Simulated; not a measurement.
# Single-point calculation, with input and output: Ti13H4N12Cl8 (part 2 of 2)

The same run, continued: Ti13H4N12Cl8 (slab, 37 atoms in the cell); DFT PBE+D3(BJ), scalar-relativistic, plane waves, PAW, no spin polarisation; cutoff 420 eV, 3×3×1 k-mesh, Gaussian smearing of 0.1 eV. The structure derives from an entry of the Crystallography Open Database. It belongs to a series of runs on one base structure; here: the whole at its places in the relaxed adsorbed structure.

### Output, continued
```
  k-point 0: bands = ["-55.3144", "-55.2295", "-55.1895", "-55.1894", "-55.1551", "-55.0909", "-55.0445", "-55.0432", "-55.0081", "-54.9328", "-54.9107", "-54.9099", "-54.8743", "-31.7467", "-31.7466", "-31.7438", "-31.7436", "-31.6997", "-31.6446", "-31.6445", "-31.6375", "-31.6375", "-31.5892", "-31.5874", "-31.5840", "-31.5720", "-31.5506", "-31.5505", "-31.4973", "-31.4973", "-31.4925", "-31.3459", "-31.3311", "-31.3311", "-31.3163", "-31.3163", "-31.2522", "-31.2522", "-31.2465", "-31.2464",
      "-31.2418", "-31.2411", "-31.2209", "-31.1818", "-31.1816", "-31.1575", "-31.1545", "-31.1537", "-31.0769", "-31.0769", "-31.0614", "-31.0614", "-15.2783", "-14.3315", "-13.9026", "-13.8642", "-13.8642", "-13.0774", "-12.9447", "-12.8643", "-12.5018", "-12.4991", "-12.4336", "-12.3232", "-12.1675", "-12.1603", "-12.1124", "-12.1014", "-12.0870", "-11.6887", "-11.6885", "-11.3814", "-6.0677", "-6.0666", "-5.5068", "-4.9823", "-4.9823", "-4.7577", "-4.4788", "-4.4783",
      "-4.2170", "-4.2168", "-3.2734", "-3.1356", "-3.1356", "-2.9097", "-2.9095", "-2.8482", "-2.8476", "-2.7968", "-2.7959", "-2.7470", "-2.7469", "-2.3420", "-2.3419", "-2.1961", "-2.1666", "-2.1638", "-1.9282", "-1.8962", "-1.8958", "-1.7981", "-1.7488", "-1.5700", "-1.2649", "-1.1941", "-1.1909", "-1.1287", "-1.1129", "-0.9291", "-0.8915", "-0.8348", "-0.8310", "-0.6862", "-0.6810", "-0.6809", "-0.5807", "-0.4161", "-0.4160", "-0.2777",
      "-0.2129", "-0.1902", "-0.1647", "-0.1605", "0.2352", "0.3106", "0.3213", "0.3661", "0.3663", "0.7352", "0.8506", "0.8509", "1.5665", "1.5669", "1.6869", "1.9913", "1.9915", "2.7120", "2.9351", "2.9352", "3.0367", "3.0369", "3.4585", "3.5687", "3.5688", "3.6540", "3.6563", "3.7983", "3.7984", "3.8326", "3.9132", "3.9510", "4.1016", "4.1016", "4.2413", "4.2543", "4.2543", "4.2690", "4.3641", "4.3643",
      "4.3976", "4.3985", "4.5062", "4.5087", "4.5329", "4.7375", "4.7436", "4.7723", "4.7828", "4.8252", "4.8426", "4.8435", "4.9474", "4.9478", "4.9780"]
  k-point 1: bands = ["-55.3144", "-55.2195", "-55.1995", "-55.1809", "-55.1637", "-55.0795", "-55.0558", "-55.0351", "-55.0168", "-54.9270", "-54.9157", "-54.9013", "-54.8834", "-31.7111", "-31.7073", "-31.7045", "-31.6882", "-31.6547", "-31.6413", "-31.6361", "-31.6290", "-31.5945", "-31.5892", "-31.5874", "-31.5840", "-31.5513", "-31.5377", "-31.5217", "-31.4913", "-31.4910", "-31.4711", "-31.3957", "-31.3910", "-31.3730", "-31.3359", "-31.2985", "-31.2866", "-31.2811", "-31.2683", "-31.2635",
      "-31.2365", "-31.2361", "-31.2229", "-31.2016", "-31.1963", "-31.1653", "-31.1552", "-31.1412", "-31.1357", "-31.1264", "-31.0717", "-31.0636", "-14.9788", "-14.2898", "-14.2143", "-13.9805", "-13.5872", "-12.9263", "-12.8741", "-12.7341", "-12.6270", "-12.6247", "-12.4134", "-12.3656", "-12.1691", "-12.1284", "-12.1113", "-12.0943", "-12.0183", "-12.0110", "-11.8519", "-11.6143", "-5.8487", "-5.8037", "-5.5732", "-5.1862", "-4.5222", "-4.3072", "-4.1910", "-3.8869",
      "-3.8499", "-3.5047", "-3.4942", "-3.3871", "-3.3088", "-3.2220", "-2.7518", "-2.7320", "-2.6838", "-2.6788", "-2.5316", "-2.4957", "-2.4045", "-2.3921", "-2.3747", "-2.1371", "-2.0532", "-1.9554", "-1.9331", "-1.8858", "-1.8844", "-1.8542", "-1.6280", "-1.5840", "-1.5264", "-1.4939", "-1.4410", "-1.3708", "-1.3591", "-1.2635", "-1.1941", "-1.1819", "-1.1086", "-1.0549", "-0.9769", "-0.9534", "-0.8245", "-0.7819", "-0.7033", "-0.6755",
      "-0.6547", "-0.5112", "-0.4022", "-0.2964", "-0.2730", "0.2432", "0.3210", "0.4218", "0.5339", "0.8906", "1.4049", "1.4064", "1.4099", "1.5782", "1.8367", "1.9828", "2.5452", "2.5986", "2.6143", "2.8203", "2.9765", "3.0592", "3.1545", "3.1745", "3.2769", "3.3398", "3.3742", "3.5540", "3.6907", "3.7998", "3.9738", "3.9957", "4.0430", "4.0491", "4.1167", "4.1907", "4.2050", "4.2239", "4.3998", "4.5030",
      "4.5797", "4.5840", "4.6168", "4.6548", "4.7223", "4.7562", "4.7631", "4.7814", "4.8290", "4.9133", "4.9281", "4.9758", "5.0326", "5.0647", "5.0798"]
  k-point 2: bands = ["-55.3144", "-55.2195", "-55.1995", "-55.1809", "-55.1637", "-55.0795", "-55.0558", "-55.0351", "-55.0168", "-54.9270", "-54.9157", "-54.9013", "-54.8834", "-31.7111", "-31.7073", "-31.7045", "-31.6882", "-31.6547", "-31.6413", "-31.6361", "-31.6290", "-31.5945", "-31.5892", "-31.5874", "-31.5840", "-31.5513", "-31.5377", "-31.5217", "-31.4913", "-31.4910", "-31.4711", "-31.3957", "-31.3910", "-31.3730", "-31.3359", "-31.2985", "-31.2866", "-31.2811", "-31.2683", "-31.2635",
      "-31.2365", "-31.2361", "-31.2229", "-31.2016", "-31.1963", "-31.1653", "-31.1552", "-31.1412", "-31.1357", "-31.1264", "-31.0717", "-31.0636", "-14.9788", "-14.2898", "-14.2143", "-13.9805", "-13.5872", "-12.9263", "-12.8741", "-12.7340", "-12.6270", "-12.6247", "-12.4133", "-12.3661", "-12.1691", "-12.1309", "-12.1112", "-12.0929", "-12.0184", "-12.0095", "-11.8519", "-11.6142", "-5.8487", "-5.8037", "-5.5732", "-5.1862", "-4.5222", "-4.3072", "-4.1909", "-3.8870",
      "-3.8499", "-3.5048", "-3.4941", "-3.3871", "-3.3088", "-3.2220", "-2.7517", "-2.7320", "-2.6837", "-2.6787", "-2.5316", "-2.4957", "-2.4045", "-2.3921", "-2.3747", "-2.1371", "-2.0531", "-1.9553", "-1.9329", "-1.8858", "-1.8844", "-1.8538", "-1.6254", "-1.5837", "-1.5292", "-1.4947", "-1.4410", "-1.3710", "-1.3610", "-1.2635", "-1.1920", "-1.1809", "-1.1102", "-1.0505", "-0.9779", "-0.9564", "-0.8222", "-0.7848", "-0.7036", "-0.6768",
      "-0.6547", "-0.5164", "-0.3967", "-0.3040", "-0.2643", "0.2359", "0.3288", "0.4198", "0.5348", "0.8911", "1.4049", "1.4064", "1.4099", "1.5781", "1.8367", "1.9828", "2.5452", "2.5985", "2.6143", "2.8203", "2.9765", "3.0592", "3.1546", "3.1745", "3.2770", "3.3398", "3.3742", "3.5540", "3.6907", "3.7998", "3.9728", "3.9974", "4.0429", "4.0490", "4.1167", "4.1907", "4.2050", "4.2239", "4.3998", "4.5029",
      "4.5797", "4.5839", "4.6168", "4.6550", "4.7279", "4.7559", "4.7580", "4.7809", "4.8310", "4.9133", "4.9281", "4.9758", "5.0326", "5.0647", "5.0798"]
  k-point 4: bands = ["-55.3144", "-55.2099", "-55.1906", "-55.1905", "-55.1727", "-55.0688", "-55.0470", "-55.0456", "-55.0264", "-54.9204", "-54.9080", "-54.9072", "-54.8914", "-31.6805", "-31.6805", "-31.6754", "-31.6404", "-31.6205", "-31.6203", "-31.5892", "-31.5874", "-31.5840", "-31.5604", "-31.5565", "-31.5404", "-31.5403", "-31.5242", "-31.5194", "-31.4789", "-31.4786", "-31.4773", "-31.4162", "-31.3989", "-31.3955", "-31.3626", "-31.3625", "-31.3550", "-31.3284", "-31.3068", "-31.3065",
      "-31.2684", "-31.2344", "-31.2233", "-31.2226", "-31.1672", "-31.1513", "-31.1446", "-31.1443", "-31.1414", "-31.1324", "-31.1320", "-31.1133", "-14.7509", "-14.2563", "-14.2561", "-14.2187", "-13.3552", "-12.8986", "-12.8722", "-12.8715", "-12.5780", "-12.4341", "-12.3728", "-12.2380", "-12.2247", "-12.1285", "-12.1204", "-12.1154", "-12.1103", "-12.0372", "-12.0350", "-11.8307", "-5.6676", "-5.6670", "-5.5631", "-5.3209", "-4.1228", "-4.1223", "-3.8072", "-3.7641",
      "-3.7638", "-3.6716", "-3.4858", "-3.4205", "-3.4203", "-3.0158", "-2.7225", "-2.6561", "-2.6553", "-2.6551", "-2.5664", "-2.5662", "-2.5205", "-2.4289", "-2.3586", "-2.3583", "-2.3044", "-2.2872", "-2.0737", "-1.7823", "-1.7815", "-1.7211", "-1.7189", "-1.6560", "-1.6534", "-1.6206", "-1.5671", "-1.3933", "-1.3355", "-1.2481", "-1.2364", "-1.1681", "-1.0510", "-0.9645", "-0.9075", "-0.8719", "-0.8085", "-0.6949", "-0.6764", "-0.6646",
      "-0.6151", "-0.5473", "-0.4461", "-0.4218", "-0.3605", "0.3515", "0.3754", "0.4222", "0.5657", "0.6602", "0.7251", "0.7449", "1.2473", "2.0980", "2.0986", "2.1855", "2.3734", "2.4421", "2.9780", "3.0791", "3.2459", "3.2619", "3.2627", "3.4388", "3.6304", "3.6916", "3.7063", "3.7076", "3.8247", "3.8250", "3.8713", "3.8714", "4.0090", "4.0234", "4.0432", "4.0718", "4.0739", "4.2146", "4.2760", "4.3711",
      "4.3728", "4.4460", "4.4465", "4.5694", "4.6229", "4.6423", "4.6521", "4.6526", "4.6930", "4.7526", "4.8031", "4.8047", "4.8255", "4.9507", "4.9519"]
```

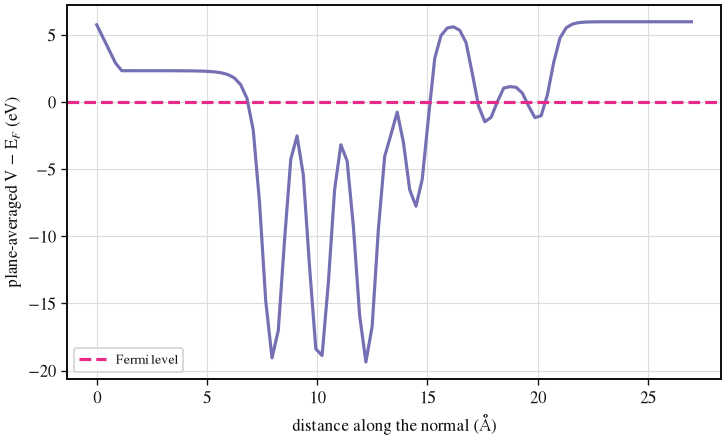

Plane average of the electrostatic potential energy of an electron across the cell, from the Fermi level. The vacuum level lies 5.99 eV above the Fermi level on the upper side and 2.34 eV on the lower.

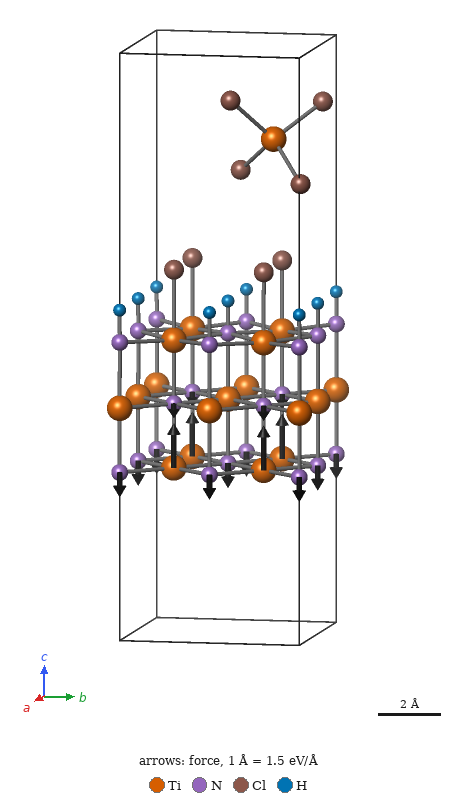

Forces on the atoms as black arrows (ball-and-stick view of the cell of the calculation, with the vacuum cut short, seen slightly off an axis); the smallest are left out. The largest act on Ti1, Ti2, Ti3, Ti4 (2.21 eV/Å); N5, N6, N7, N8 (1.23 eV/Å); N13 (0.74 eV/Å); N14, N15 (0.72 eV/Å), among others. Atoms are counted from 1 in the order of the input and aren't labelled in the picture. The geometry is not a stationary point of this energy.

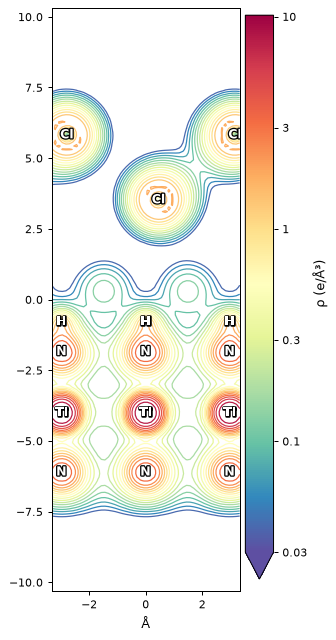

Valence charge density (pseudo) on the (100) plane of the calculation cell, a cut from vacuum to vacuum. The section cuts through N, Ti, H and Cl sites. N–H (1.05 Å): the density is about 2.7 e/Å³ at the midpoint. Ti–N (2.10 Å): ρ is about 0.53 e/Å³ halfway. Ti–N (2.15 Å): ρ is about 0.43 e/Å³ halfway. The density dies away to nearly zero in the vacuum. The fields are those of the smooth PAW valence density.

Cost: the PBE+D3(BJ) single point behind this (37 atoms in its input) took 5.5 s on 8 threads of AMD EPYC 9R45 (Zen 5), with a peak memory of 3.7 GiB. Launch command: `dft run input.yaml --threads 8 --pin off --max-ram 20480MiB --backend cpu --events-out ev --progress --plain --runs-dir out`. The host was shared, so the time is rough. The program was a development build.
